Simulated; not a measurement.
# Calculations on ZnSi₃₁

Part 1: Relaxation

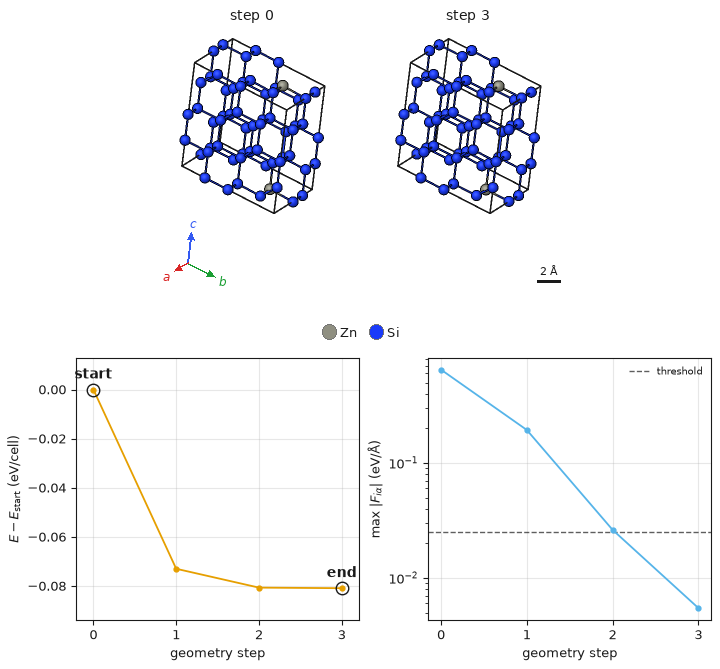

First and last geometry of a relaxation of a defect cell of composition ZnSi31 (cell charge −1), with the history of the run. A ball-and-stick model of the cell of the calculation, seen slightly off an axis.

Case: Zn on a Si site (a), charge -1, atoms relaxed at the host's cell.

All numbers below come from DFT PBE, scalar-relativistic, plane waves, PAW. Settings: plane-wave cutoff 420 eV; k-point mesh 3 × 3 × 3; occupations gaussian; smearing width 0.01 eV; collinear spin; atoms relaxed in a fixed cell; force threshold 0.025 eV/Å; at most 45 steps.

What do the curves and the structures tell?

It converged. The energy falls by 80.9 meV per cell of the calculation in 3 geometry steps. Largest force component: 0.65 eV/Å at the start, 0.0055 eV/Å at the end. A Si atom moves most: 0.088 Å along [−1 1 −3]. By element the largest moves are Si 0.088 Å, Zn 0.036 Å. The lattice vectors keep their values. Some distances before and after: Si–Zn 2.424 → 2.365 Å, Si–Si 2.316 → 2.357 Å, Si–Zn 2.403 → 2.364 Å, Si–Si 2.377 → 2.357 Å. Among the angles between lasting bonds that change: Si–Si–Si 112.0° → 108.9°, Zn–Si–Si 107.0° → 110.0°, Si–Zn–Si 112.3° → 109.5°. The program noted that the starting moments weren't kept.

Limits of the set-up: the cell is charged, on a uniform background, and energies carry no finite-size correction.

Part 2: Relaxation

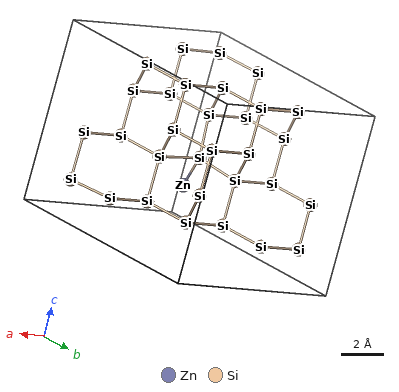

This is the input geometry for a relaxation of a defect cell of composition ZnSi31. The picture is a ball-and-stick view of the cell of the calculation (origin shifted), seen from a free direction.

Case: Zn on a Si site (a), charge +0, atoms relaxed at the host's cell.

These are results of DFT PBEsol, scalar-relativistic, plane waves, PAW, not measurements.

The input:
```yaml
crystal:
  lattice:
    - [-5.4338342052, -5.4338342052, 5.4338342052]
    - [5.4338342052, -5.4338342052, -5.4338342052]
    - [5.4338342052, 5.4338342052, 5.4338342052]
  atoms:
    - { symbol: Zn, position: [0.264120003, 0.7627596362, 0.7634618341] }
    - { symbol: Si, position: [0.0, 0.75, 0.0] }
    - { symbol: Si, position: [0.5, 0.5, 0.75] }
    - { symbol: Si, position: [0.25, 0.5, 0.0] }
    - { symbol: Si, position: [0.0, 0.5, 0.25] }
    - { symbol: Si, position: [0.75, 0.75, 0.25] }
    - { symbol: Si, position: [0.5, 0.75, 0.5] }
    - { symbol: Si, position: [0.0, 0.0, 0.75] }
    - { symbol: Si, position: [0.75, 0.25, 0.75] }
    - { symbol: Si, position: [0.5, 0.25, 0.0] }
    - { symbol: Si, position: [0.25, 0.25, 0.25] }
    - { symbol: Si, position: [0.0, 0.25, 0.5] }
    - { symbol: Si, position: [0.75, 0.5, 0.5] }
    - { symbol: Si, position: [0.75, 0.0, 0.0] }
    - { symbol: Si, position: [0.5, 0.0, 0.25] }
    - { symbol: Si, position: [0.25, 0.0, 0.5] }
    - { symbol: Si, position: [0.2462084551, 0.750692079, 0.495572989] }
    - { symbol: Si, position: [-0.0126312145, 0.7364522267, 0.7321371603] }
    - { symbol: Si, position: [0.5, 0.5, 0.5] }
    - { symbol: Si, position: [0.255100627, 0.5063734649, 0.7539498371] }
    - { symbol: Si, position: [0.0, 0.5, 0.0] }
    - { symbol: Si, position: [0.75, 0.75, 0.0] }
    - { symbol: Si, position: [0.5, 0.75, 0.25] }
    - { symbol: Si, position: [0.0, 0.0, 0.5] }
    - { symbol: Si, position: [0.75, 0.25, 0.5] }
    - { symbol: Si, position: [0.5, 0.25, 0.75] }
    - { symbol: Si, position: [0.25, 0.25, 0.0] }
    - { symbol: Si, position: [0.0, 0.25, 0.25] }
    - { symbol: Si, position: [0.75, 0.5, 0.25] }
    - { symbol: Si, position: [0.75, 0.0, 0.75] }
    - { symbol: Si, position: [0.5059089763, 0.0191557684, 0.0184636277] }
    - { symbol: Si, position: [0.25, 0.0, 0.25] }
  host:
    lattice:
      - [0.0, 2.7169171026, 2.7169171026]
      - [2.7169171026, 0.0, 2.7169171026]
      - [2.7169171026, 2.7169171026, 0.0]
    atoms:
      - { symbol: Si, position: [0.75, 0.75, 0.75] }
      - { symbol: Si, position: [0.5, 0.5, 0.5] }
basis:
  ecutwfc: 420
  xc_grid: 2
kpoints:
  mp_grid: { grid: [3, 3, 3], shift: [0.0, 0.0, 0.0] }
hamiltonian:
  xc: pbesol
scf:
  occupations: { method: gaussian, width: 0.02 }
output:
  forces: true
  stress: false
  eigenvalues: true
  charged_corrections:
    defect_position: [0.25, 0.75, 0.75]
    epsilon: [[13.2922, 0.0, 0.0], [0.0, 13.2922, 0.0], [0.0, 0.0, 13.2922]]
relax:
  adjacent_minimum: "off"
  f_tol: 0.025
  max_steps: 45
```

Launched with:
```bash
dft run input.yaml --threads 4 --pin off --max-ram 8192MiB --backend cpu --events-out ev --progress --plain --runs-dir out
```

Q: Predict the outcome.

A: After 8 accepted moves (10 points after the start) the energy has fallen by 0.282 eV per cell of the calculation. The largest force component goes from 1.5 to 0.017 eV/Å. The line search rejected the trial steps at points 3, 8 of the run, counted from 0. The largest move is that of Si31, 0.16 Å roughly along [−1 −3 −2]. By element the largest moves are Si 0.16 Å, Zn 0.12 Å. The lattice vectors keep their values. Among the contacts that change: Si13–Si18 2.215 → 2.347 Å, Si10–Si31 2.254 → 2.353 Å, Si2–Si18 2.442 → 2.353 Å, Si14–Si31 2.421 → 2.346 Å. Among the angles between lasting bonds that change: Zn1–Si18–Si13 116.2° → 109.0°, Si10–Si31–Si15 116.6° → 109.8°, Zn1–Si31–Si14 102.5° → 109.1°.

The end point in the same view:

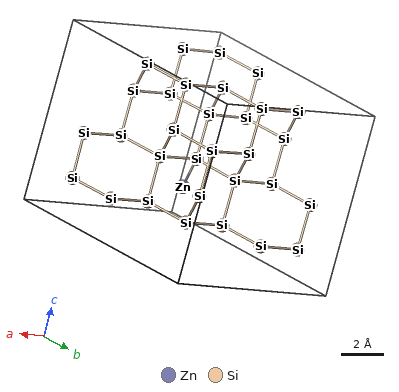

Part 3: Defect

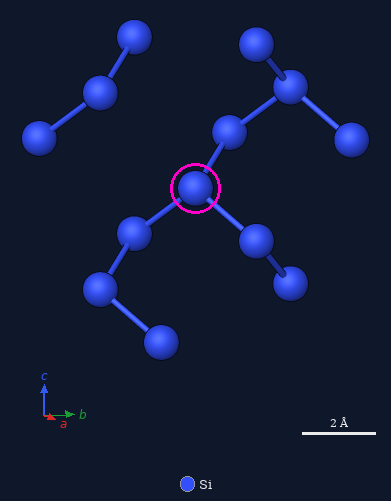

Perfect Si. The picture is a ball-and-stick view of the atoms within 4.6 Å of one point, in a slice 3.4 Å thick across the line of sight, seen slightly off an axis.

Level of theory: DFT PBE, scalar-relativistic, plane waves, PAW. (plane-wave cutoff 420 eV; k-point mesh 3 × 3 × 3; occupations gaussian; smearing width 0.01 eV; no spin polarisation) The cell is small and the k-mesh coarse, so the numbers are rough. A uniform background neutralises the charged cell. The axes drawn are those of the host's conventional cell.

A silicon atom is replaced by zinc at the ringed place, in charge state −2. The supercell has 32 sites, and the atoms are relaxed at the host's cell.

**Predict the relaxed surroundings of the defect.**

In the host the Si atom has 4 Si at 2.37 Å; the Zn atom ends with 4 Si at 2.35 Å. Of the host's atoms, a silicon atom moves furthest from its site, by 0.04 Å.

The relaxed defect, seen from the same direction:

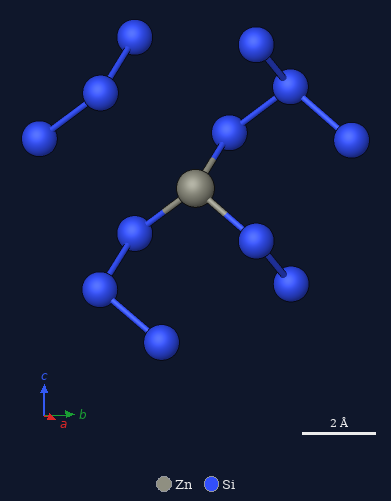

Part 4: Defect

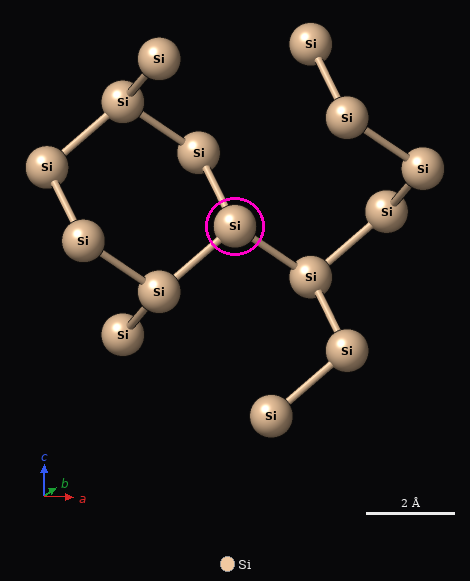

Perfect Si. The picture is a ball-and-stick view of the atoms within 5.4 Å of one point, in a slice 3.4 Å thick across the line of sight, seen slightly off an axis.

All numbers below come from DFT PBEsol, scalar-relativistic, plane waves, PAW. (plane-wave cutoff 420 eV; k-point mesh 3 × 3 × 3; occupations gaussian; smearing width 0.02 eV; no spin polarisation) The cell is small and the k-mesh coarse, so the numbers are rough. The axes drawn are those of the host's conventional cell.

A silicon atom is replaced by zinc at the ringed place, in charge state 0. The supercell has 32 sites, and the atoms are relaxed at the host's cell.

Question: How do the neighbours respond?

Answer: In the host the Si atom has 4 Si at 2.35 Å; the Zn atom ends with 4 Si at 2.37 Å. Of the host's atoms, a silicon atom moves furthest from its site, by 0.04 Å.

The relaxed defect, seen from the same direction:

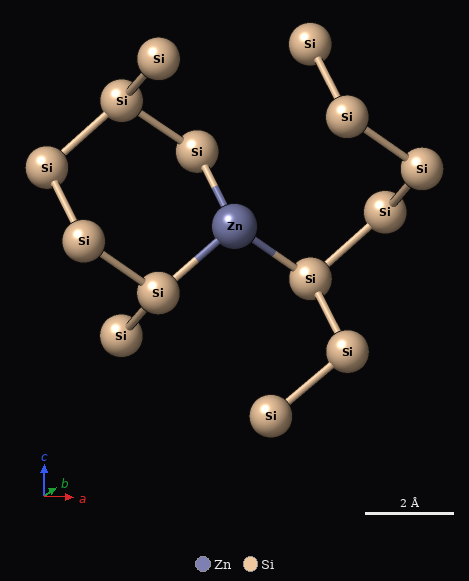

Wall time of the runs with 32 atoms in the input, where recorded: PBEsol single point, 17 s; PBE single point, 36 s; PBE relaxation (2 runs), 3.2 to 11 min each; PBEsol relaxation, 8.9 min. They ran on 4 threads of Intel Xeon at 2.1 GHz (Emerald Rapids). The times give a sense of scale, and aren't a controlled comparison. The machines were shared, so the times are rough. The program was a development build.
